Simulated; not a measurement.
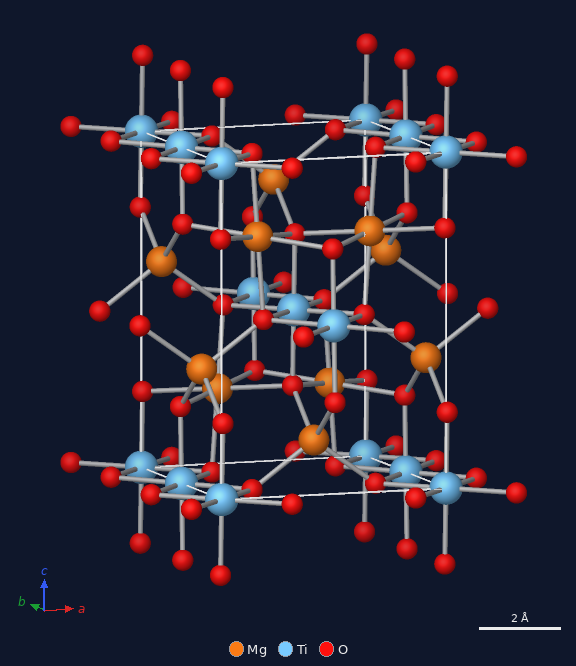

We look at a ball-and-stick model of the crystal slightly off an axis. Atoms at the boundary of the conventional unit cell (the box) are drawn once for each face, edge or corner they touch. A few atoms beyond the faces are included.

Mg2TiO4, space group Imma (No. 74), a = 5.932 Å, b = 5.970 Å, c = 8.461 Å, α = 90.00°, β = 90.00°, γ = 90.00°. Origin of the cell: a structure listed in the Materials Project. Earlier steps of the study may have refined or changed the cell and positions. The program was used for an electronic-structure calculation on it.

This one geometry was computed with an electronic-structure code (DFT, plane waves, PAW) at four levels of theory: PBE, r2SCAN, HSE06 and PBE0. It was relaxed beforehand with r2SCAN.

### Which level gives the highest pressure at this volume, and what does that say about its equilibrium volume?

Highest: PBE (4.6 GPa), which points to the largest equilibrium volume. Lowest, with the smallest volume: HSE06 (-1.2 GPa) and PBE0 (-1.3 GPa). Levels within 0.5 GPa of each other can't be told apart.

### How does the band gap change with the level of theory?

PBE: a gap of 2.74 eV, indirect; r2SCAN: a gap of 3.13 eV, indirect; HSE06: a gap of 4.36 eV, indirect; PBE0: a gap of 5.12 eV, indirect.

### Collect the results in a table.

| level | cutoff (eV) | k-mesh of the run's cell | gap (eV) | pressure (GPa) |
| --- | --- | --- | --- | --- |
| PBE | 420 | 6×6×6 | 2.74 | 4.6 |
| r2SCAN | 500 | 6×6×6 | 3.13 | 0.0 |
| HSE06 | 420 | 4×4×4 | 4.36 | -1.2 |
| PBE0 | 420 | 4×4×4 | 5.12 | -1.3 |

Gaps are taken on the k-mesh, the band path or extra points of each run.

Wall times with 14 atoms in the input: r2SCAN single point, 4.1 s; PBE band structure, 8.1 s; PBE0 single point, 85 s; HSE06 single point, 89 s. They ran on one NVIDIA H100 GPU, with 2 threads of AMD EPYC 7R13 (Zen 3). Each time covers all that its run computed. The hosts were shared with other jobs. The program was a development build.
